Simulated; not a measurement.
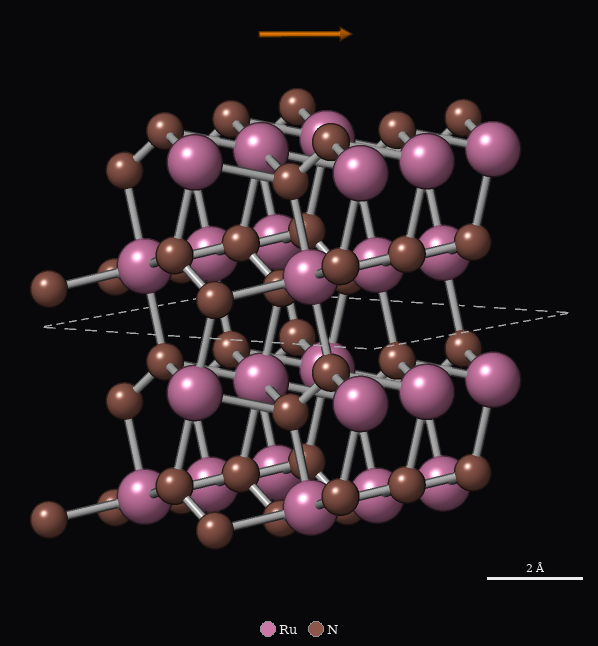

A crystal of RuN$_{2}$ (Pnnm): the crystal above a cut along the (0 1 0) plane of the conventional cell (between a plane of N below and one of N above, 1.56 Å apart) is slid rigidly by fractions of an in-plane lattice vector 4.91 Å long (a generalised stacking fault). One cut stands in each cell, which starts 9.8 Å high; nothing is relaxed, and the dashed outline marks the cut, the arrow on top the direction of slip. The picture shows the perfect crystal around the cut (dashed). A ball-and-stick model of the layers on both sides of the cut, seen from the side, nearly along the cut plane.

The calculation used DFT PBE, scalar-relativistic, plane waves, PAW. Settings: plane-wave cutoff 420 eV; k-point mesh 17 × 11 × 5; occupations gaussian; smearing width 0.15 eV; no spin polarisation. Energies (free energies at the smearing named) are counted from the relaxed crystal.

```
CELL_PARAMETERS angstrom
0.00000 0.00000 -2.71729
-4.09456 0.00000 0.00000
0.00000 9.81627 0.00000
ATOMIC_POSITIONS crystal
Ru 0.00000 0.00000 0.50000
Ru 0.00000 0.00000 0.00000
Ru 0.50000 0.50000 0.25000
Ru 0.50000 0.50000 0.75000
N 0.50000 0.62173 0.45426
N 0.50000 0.62173 0.95426
N 0.00000 0.87827 0.20426
N 0.00000 0.87827 0.70426
N 0.50000 0.37827 0.04574
N 0.50000 0.37827 0.54574
N 0.00000 0.12173 0.29574
N 0.00000 0.12173 0.79574
```

### Predict the energy profile (the slip: 0.000, 0.083, 0.167, 0.333, 0.667, 0.833, 1.000).

| slip (fraction of the lattice vector) | γ (mJ/m²) |
| --- | --- |
| 0.000 | 0 |
| 0.083 | 494 |
| 0.167 | 1721 |
| 0.333 | 4624 |
| 0.667 | 4624 |
| 0.833 | 1721 |
| 1.000 | 0 |

Points that are alike by symmetry were computed once.

The curve starts and ends at zero, since a full lattice vector restores the crystal. Its highest computed point is 4624 mJ/m² at slip 0.333 and 0.667. The points are too sparse to place its extrema closely. Relaxation across the fault would lower the values.

As a plot (hollow markers are points alike by symmetry):

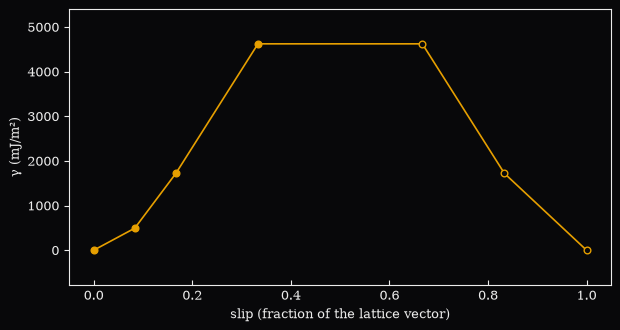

Timing: 4 of the runs behind this (PBE single point; inputs of 12 atoms) took 41 s to 2.5 min of wall time each, on 2 threads of Arm Neoverse V1. Launch command: `dft run input.yaml --threads 2 --pin off --max-ram 5120MiB --backend cpu --events-out ev --progress --plain --runs-dir out`. The hosts were shared, so the times are rough. The program was a development build.
